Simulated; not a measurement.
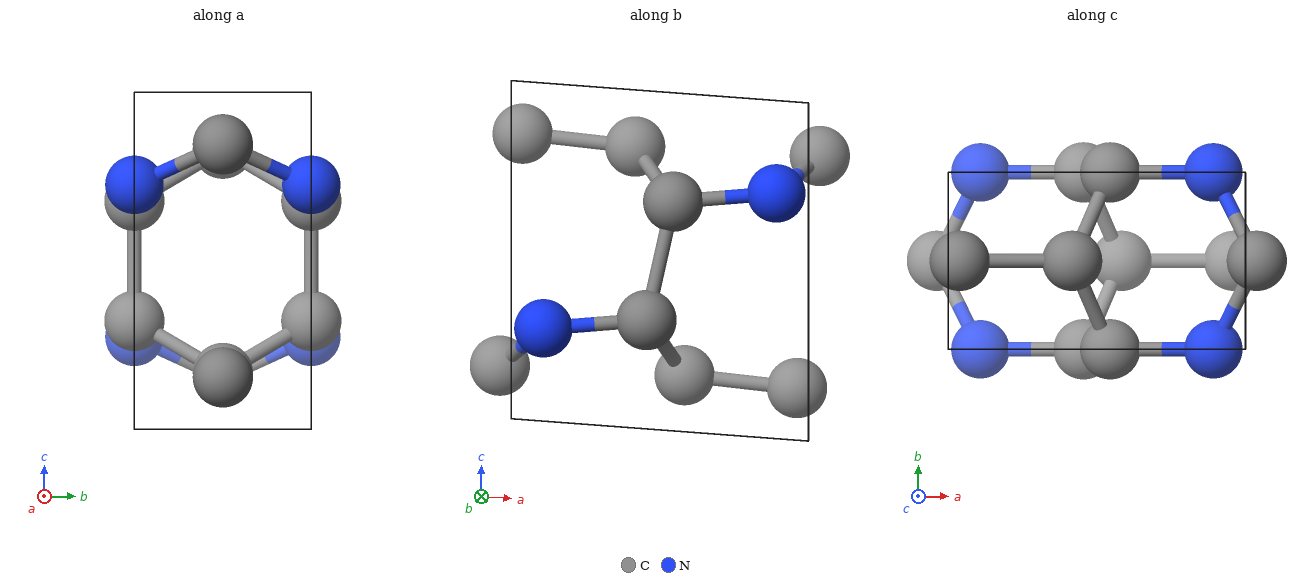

The crystal in a ball-and-stick representation, seen along the a axis, along the b axis and along the c axis. The conventional unit cell is outlined; an atom on or near a face, edge or corner is repeated at each equivalent position.

Bonds shown: C–C up to 1.76 Å, C–N up to 1.71 Å (cut-off distances).

> What is the formula unit?

C$_{3}$N. The cell holds 6 C, 2 N, counting shared atoms by their share.

> Which of the Bravais lattices applies?

Primitive monoclinic.

> State the space group and its number.

P2/m (No. 10), with C on 2m, C on 2n, N on 2m and C on 2n.

Provenance: a structure listed in the Materials Project, with elements exchanged, so it need not be a known form of the compound. The final geometry of a relaxation with DFT PBE+D3(BJ), scalar-relativistic, plane waves, PAW is shown.

The PBE+D3(BJ) cell relaxation behind this (8 atoms in its input) took 33 s of wall time on one thread of Intel Xeon 6975P-C (Granite Rapids), with a peak memory of 0.4 GiB. The host was shared, and the program was a development build.
